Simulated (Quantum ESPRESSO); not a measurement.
## Single-point calculation of Ti (part 1 of 2)

Ti (2 atoms in the cell), computed with Kohn-Sham DFT of a periodic cell, LDA, PseudoDojo 0.4.1 SR LDA standard, no spin polarisation (Quantum ESPRESSO 7.5).

The structure derives from an entry of the Crystallography Open Database. The volume is scaled by 0.98.

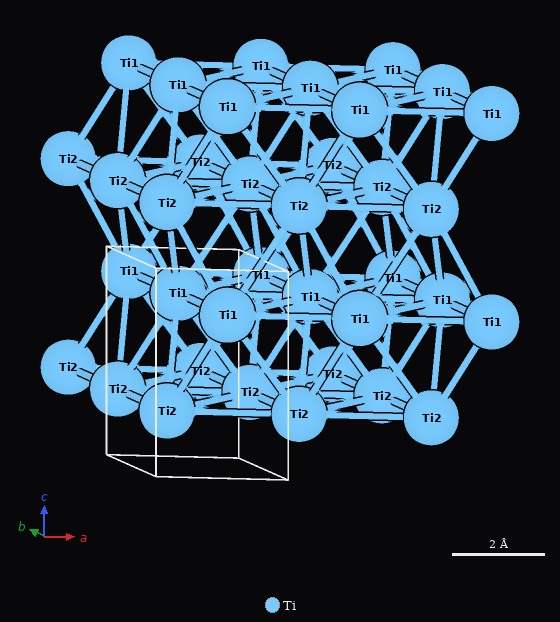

**Figure 1.** The input geometry (ball-and-stick view of the cell of the calculation, repeated 3 × 3 × 2, seen slightly off an axis; atoms are numbered from 1 in the order of the input).

**Results in brief**

| quantity | value |
| --- | --- |
| outcome | converged |
| space group (tolerance 0.01 Å) | P6₃/mmc (194) |
| electrons treated | 24 |
| free energy | −3229.6941 eV |
| Fermi energy | 13.165 eV |
| gap on the k-point mesh | none (metallic) |
| pressure | −7.79 GPa |
| largest force (length of the vector) | under 0.001 eV/Å |
| hardware | 1 thread of Arm Neoverse V1, 24 GiB of memory available, shared host |
| wall time | 56 s |
| peak memory | 0.09 GiB |

The cell is under a tension of 7.8 GPa at this level, so it is not at its volume of zero pressure.

**The input**
```
&CONTROL
  calculation = 'scf'
  prefix = 'pwscf'
  outdir = './tmp'
  pseudo_dir = './pseudo'
  tprnfor = .true.
  tstress = .true.
  disk_io = 'nowf'
/
&SYSTEM
  ibrav = 0
  nat = 2
  ntyp = 1
  ecutwfc = 84
  nbnd = 19
  occupations = 'smearing'
  smearing = 'fd'
  degauss = 0.00367493
/
&ELECTRONS
  conv_thr = 4d-10
  electron_maxstep = 120
  mixing_beta = 0.5
/
ATOMIC_SPECIES
Ti    47.8670 Ti.upf
CELL_PARAMETERS angstrom
   2.9302007457    0.0000000000    0.0000000000
  -1.4651003729    2.5376282840    0.0000000000
   0.0000000000    0.0000000000    4.6485896576
ATOMIC_POSITIONS crystal
Ti     0.6666666667    0.3333333333    0.7500000000
Ti     0.3333333333    0.6666666667    0.2500000000
K_POINTS automatic
10 10 6 0 0 0
```

Run as:
```bash
OMP_NUM_THREADS=1 pw.x -in pw.in > pw.out
```

**Output**
```
This program is part of the open-source Quantum ESPRESSO suite
     for quantum simulation of materials; please cite
         "P. Giannozzi et al., J. Phys.:Condens. Matter 21 395502 (2009);
         "P. Giannozzi et al., J. Phys.:Condens. Matter 29 465901 (2017);
         "P. Giannozzi et al., J. Chem. Phys. 152 154105 (2020);
          URL
     in publications or presentations arising from this work. More details at

     Message from routine setup:
     using ibrav=0 with symmetry is DISCOURAGED, use correct ibrav instead

     G-vector sticks info
     --------------------
     sticks:   dense  smooth     PW     G-vecs:    dense   smooth      PW
     Sum         703     703    211                24237    24237    3909

     Using Slab Decomposition

     bravais-lattice index     =            0
     lattice parameter (alat)  =       5.5373  a.u.
     unit-cell volume          =     233.2616 (a.u.)^3
     number of atoms/cell      =            2
     number of atomic types    =            1
     number of electrons       =        24.00
     number of Kohn-Sham states=           19
     kinetic-energy cutoff     =      84.0000  Ry
     charge density cutoff     =     336.0000  Ry
     scf convergence threshold =      4.0E-10
     mixing beta               =       0.5000
     number of iterations used =            8  plain     mixing
     Exchange-correlation= SLA  PW   NOGX NOGC
                           (   1   4   0   0   0   0   0)

     celldm(1)=   5.537277  celldm(2)=   0.000000  celldm(3)=   0.000000
     celldm(4)=   0.000000  celldm(5)=   0.000000  celldm(6)=   0.000000

     crystal axes: (cart. coord. in units of alat)
               a(1) = (   1.000000   0.000000   0.000000 )
               a(2) = (  -0.500000   0.866025   0.000000 )
               a(3) = (   0.000000   0.000000   1.586441 )

     reciprocal axes: (cart. coord. in units 2 pi/alat)
               b(1) = (  1.000000  0.577350 -0.000000 )
               b(2) = (  0.000000  1.154701  0.000000 )
               b(3) = (  0.000000 -0.000000  0.630342 )

     PseudoPot. # 1 for Ti read from file:
     Ti.upf
     Pseudo is Norm-conserving + core correction, Zval = 12.0
     Generated using ONCVPSP code by D. R. Hamann
     Using radial grid of 1568 points,  6 beta functions with:
                l(1) =   0
                l(2) =   0
                l(3) =   1
                l(4) =   1
                l(5) =   2
                l(6) =   2

     atomic species   valence    mass     pseudopotential
     Ti               12.00    47.86700     Ti( 1.00)

     24 Sym. Ops., with inversion, found (12 have fractional translation)

   Cartesian axes

     site n.     atom                  positions (alat units)
         1        Ti     tau(   1) = (   0.5000000   0.2886751   1.1898305  )
         2        Ti     tau(   2) = (  -0.0000000   0.5773503   0.3966102  )

     number of k points=    56  Fermi-Dirac smearing, width (Ry)=  0.0037
                       cart. coord. in units 2pi/alat
        k(    1) = (   0.0000000   0.0000000   0.0000000), wk =   0.0033333
        k(    2) = (   0.0000000   0.0000000   0.1050570), wk =   0.0066667
        k(    3) = (   0.0000000   0.0000000   0.2101140), wk =   0.0066667
        k(    4) = (   0.0000000   0.0000000  -0.3151709), wk =   0.0033333
        k(    5) = (   0.0000000   0.1154701   0.0000000), wk =   0.0200000
        k(    6) = (   0.0000000   0.1154701   0.1050570), wk =   0.0400000
        k(    7) = (   0.0000000   0.1154701   0.2101140), wk =   0.0400000
        k(    8) = (   0.0000000   0.1154701  -0.3151709), wk =   0.0200000
        k(    9) = (   0.0000000   0.2309401   0.0000000), wk =   0.0200000
        k(   10) = (   0.0000000   0.2309401   0.1050570), wk =   0.0400000
        k(   11) = (   0.0000000   0.2309401   0.2101140), wk =   0.0400000
        k(   12) = (   0.0000000   0.2309401  -0.3151709), wk =   0.0200000
        k(   13) = (   0.0000000   0.3464102   0.0000000), wk =   0.0200000
        k(   14) = (   0.0000000   0.3464102   0.1050570), wk =   0.0400000
        k(   15) = (   0.0000000   0.3464102   0.2101140), wk =   0.0400000
        k(   16) = (   0.0000000   0.3464102  -0.3151709), wk =   0.0200000
        k(   17) = (   0.0000000   0.4618802   0.0000000), wk =   0.0200000
        k(   18) = (   0.0000000   0.4618802   0.1050570), wk =   0.0400000
        k(   19) = (   0.0000000   0.4618802   0.2101140), wk =   0.0400000
        k(   20) = (   0.0000000   0.4618802  -0.3151709), wk =   0.0200000
        k(   21) = (   0.0000000  -0.5773503   0.0000000), wk =   0.0100000
        k(   22) = (   0.0000000  -0.5773503   0.1050570), wk =   0.0200000
        k(   23) = (   0.0000000  -0.5773503   0.2101140), wk =   0.0200000
        k(   24) = (   0.0000000  -0.5773503  -0.3151709), wk =   0.0100000
        k(   25) = (   0.1000000   0.1732051   0.0000000), wk =   0.0200000
        k(   26) = (   0.1000000   0.1732051   0.1050570), wk =   0.0400000
        k(   27) = (   0.1000000   0.1732051   0.2101140), wk =   0.0400000
        k(   28) = (   0.1000000   0.1732051  -0.3151709), wk =   0.0200000
        k(   29) = (   0.1000000   0.2886751   0.0000000), wk =   0.0400000
        k(   30) = (   0.1000000   0.2886751   0.1050570), wk =   0.0800000
        k(   31) = (   0.1000000   0.2886751   0.2101140), wk =   0.0800000
        k(   32) = (   0.1000000   0.2886751  -0.3151709), wk =   0.0400000
        k(   33) = (   0.1000000   0.4041452   0.0000000), wk =   0.0400000
        k(   34) = (   0.1000000   0.4041452   0.1050570), wk =   0.0800000
        k(   35) = (   0.1000000   0.4041452   0.2101140), wk =   0.0800000
        k(   36) = (   0.1000000   0.4041452  -0.3151709), wk =   0.0400000
        k(   37) = (   0.1000000   0.5196152   0.0000000), wk =   0.0400000
        k(   38) = (   0.1000000   0.5196152   0.1050570), wk =   0.0800000
        k(   39) = (   0.1000000   0.5196152   0.2101140), wk =   0.0800000
        k(   40) = (   0.1000000   0.5196152  -0.3151709), wk =   0.0400000
        k(   41) = (   0.2000000   0.3464102   0.0000000), wk =   0.0200000
        k(   42) = (   0.2000000   0.3464102   0.1050570), wk =   0.0400000
        k(   43) = (   0.2000000   0.3464102   0.2101140), wk =   0.0400000
        k(   44) = (   0.2000000   0.3464102  -0.3151709), wk =   0.0200000
        k(   45) = (   0.2000000   0.4618802   0.0000000), wk =   0.0400000
        k(   46) = (   0.2000000   0.4618802   0.1050570), wk =   0.0800000
        k(   47) = (   0.2000000   0.4618802   0.2101140), wk =   0.0800000
        k(   48) = (   0.2000000   0.4618802  -0.3151709), wk =   0.0400000
        k(   49) = (   0.2000000   0.5773503   0.0000000), wk =   0.0200000
        k(   50) = (   0.2000000   0.5773503   0.1050570), wk =   0.0400000
        k(   51) = (   0.2000000   0.5773503   0.2101140), wk =   0.0400000
        k(   52) = (   0.2000000   0.5773503  -0.3151709), wk =   0.0200000
        k(   53) = (   0.3000000   0.5196152   0.0000000), wk =   0.0200000
        k(   54) = (   0.3000000   0.5196152   0.1050570), wk =   0.0400000
        k(   55) = (   0.3000000   0.5196152   0.2101140), wk =   0.0400000
        k(   56) = (   0.3000000   0.5196152  -0.3151709), wk =   0.0200000

     Dense  grid:    24237 G-vectors     FFT dimensions: (  36,  36,  54)

     Initial potential from superposition of free atoms

     starting charge      23.9973, renormalised to      24.0000
     Starting wfcs are   20 randomized atomic wfcs

     Self-consistent Calculation

     iteration #  1     ecut=    84.00 Ry     beta= 0.50
     Davidson diagonalization with overlap
     ethr =  1.00E-02,  avg # of iterations =  3.1

     Threshold (ethr) on eigenvalues was too large:
     Diagonalizing with lowered threshold

     Davidson diagonalization with overlap
     ethr =  1.79E-04,  avg # of iterations =  4.1

     total energy              =    -237.36058981 Ry
     estimated scf accuracy    <       0.07526015 Ry

     iteration #  2     ecut=    84.00 Ry     beta= 0.50
     Davidson diagonalization with overlap
     ethr =  3.14E-04,  avg # of iterations =  2.1

     total energy              =    -237.37778904 Ry
     estimated scf accuracy    <       0.00248922 Ry

     iteration #  3     ecut=    84.00 Ry     beta= 0.50
     Davidson diagonalization with overlap
     ethr =  1.04E-05,  avg # of iterations =  3.4

     total energy              =    -237.37803982 Ry
     estimated scf accuracy    <       0.00046575 Ry

     iteration #  4     ecut=    84.00 Ry     beta= 0.50
     Davidson diagonalization with overlap
     ethr =  1.94E-06,  avg # of iterations =  2.3

     total energy              =    -237.37809399 Ry
     estimated scf accuracy    <       0.00011517 Ry

     iteration #  5     ecut=    84.00 Ry     beta= 0.50
     Davidson diagonalization with overlap
     ethr =  4.80E-07,  avg # of iterations =  2.5

     total energy              =    -237.37813045 Ry
     estimated scf accuracy    <       0.00002593 Ry

     iteration #  6     ecut=    84.00 Ry     beta= 0.50
     Davidson diagonalization with overlap
     ethr =  1.08E-07,  avg # of iterations =  2.0

     total energy              =    -237.37813432 Ry
     estimated scf accuracy    <       0.00000035 Ry

     iteration #  7     ecut=    84.00 Ry     beta= 0.50
     Davidson diagonalization with overlap
     ethr =  1.46E-09,  avg # of iterations =  4.9

     total energy              =    -237.37813465 Ry
     estimated scf accuracy    <       0.00000040 Ry

     iteration #  8     ecut=    84.00 Ry     beta= 0.50
     Davidson diagonalization with overlap
     ethr =  1.46E-09,  avg # of iterations =  2.0

     total energy              =    -237.37813471 Ry
     estimated scf accuracy    <          9.3E-09 Ry

     iteration #  9     ecut=    84.00 Ry     beta= 0.50
     Davidson diagonalization with overlap
     ethr =  3.89E-11,  avg # of iterations =  4.5

     End of self-consistent calculation

          k = 0.0000 0.0000 0.0000 (  2965 PWs)   bands (ev):

   -43.0641 -42.9171 -19.9937 -19.3184 -19.3184 -19.2508 -19.2133 -19.2133
     7.0387  10.4824  13.9319  13.9319  14.0341  14.0432  14.4332  14.4332
    14.7805  14.7805  16.3352

          k = 0.0000 0.0000 0.1051 (  2977 PWs)   bands (ev):

   -43.0544 -42.9270 -19.9458 -19.3114 -19.3114 -19.3026 -19.2204 -19.2204
     7.2729  10.3644  13.6573  13.8351  13.8351  13.9162  14.3102  14.3102
    15.0279  15.0279  16.3432

          k = 0.0000 0.0000 0.2101 (  3008 PWs)   bands (ev):

   -43.0277 -42.9542 -19.8137 -19.4425 -19.2922 -19.2922 -19.2397 -19.2397
     7.9364   9.8395  13.2021  13.5946  13.7571  13.7571  14.0528  14.0528
    15.5130  15.5130  16.2627

          k = 0.0000 0.0000-0.3152 (  3002 PWs)   bands (ev):

   -42.9911 -42.9911 -19.6301 -19.6301 -19.2660 -19.2660 -19.2660 -19.2660
     8.8931   8.8931  13.2563  13.2563  13.8348  13.8348  13.8348  13.8348
    15.9748  15.9748  15.9748

          k = 0.0000 0.1155 0.0000 (  3006 PWs)   bands (ev):

   -43.0535 -42.9129 -19.9708 -19.3654 -19.3340 -19.2621 -19.2605 -19.2195
     7.3198  10.7028  13.5133  13.5174  14.1322  14.2649  14.3857  14.6114
    14.6278  14.6290  16.4145

          k = 0.0000 0.1155 0.1051 (  3009 PWs)   bands (ev):

   -43.0442 -42.9224 -19.9269 -19.3571 -19.3292 -19.3264 -19.2489 -19.2272
     7.5471  10.5957  13.1827  13.5234  13.9958  14.0053  14.3026  14.4653
    14.9468  14.9885  16.4025

          k = 0.0000 0.1155 0.2101 (  3021 PWs)   bands (ev):

   -43.0187 -42.9484 -19.8057 -19.4642 -19.3317 -19.3055 -19.2673 -19.2483
     8.1924  10.0734  12.8810  13.5170  13.6047  13.9053  14.0861  14.2087
    15.4622  15.5204  16.2788

          k = 0.0000 0.1155-0.3152 (  3032 PWs)   bands (ev):

   -42.9837 -42.9837 -19.6372 -19.6372 -19.2989 -19.2989 -19.2769 -19.2769
     9.1296   9.1296  13.0748  13.0748  13.7936  13.7936  13.9870  13.9870
    15.9510  15.9511  16.0499

          k = 0.0000 0.2309 0.0000 (  3012 PWs)   bands (ev):

   -43.0251 -42.9027 -19.9068 -19.4895 -19.3861 -19.3731 -19.2899 -19.2373
     8.1087  11.2171  12.6481  12.9627  13.9677  14.2950  14.3632  14.6968
    14.8424  15.1053  16.5616

          k = 0.0000 0.2309 0.1051 (  3020 PWs)   bands (ev):

   -43.0169 -42.9110 -19.8767 -19.4766 -19.4296 -19.3641 -19.2913 -19.2465
     8.3107  11.1514  12.4315  13.0178  13.8349  14.2077  14.2199  14.8266
    15.0915  15.1263  16.5099

          k = 0.0000 0.2309 0.2101 (  3024 PWs)   bands (ev):

   -42.9947 -42.9335 -19.7928 -19.5458 -19.4230 -19.3394 -19.3163 -19.2715
     8.8861  10.6362  12.3824  13.1205  13.4650  13.9854  14.2168  14.6336
    15.4650  15.6330  16.3093
```
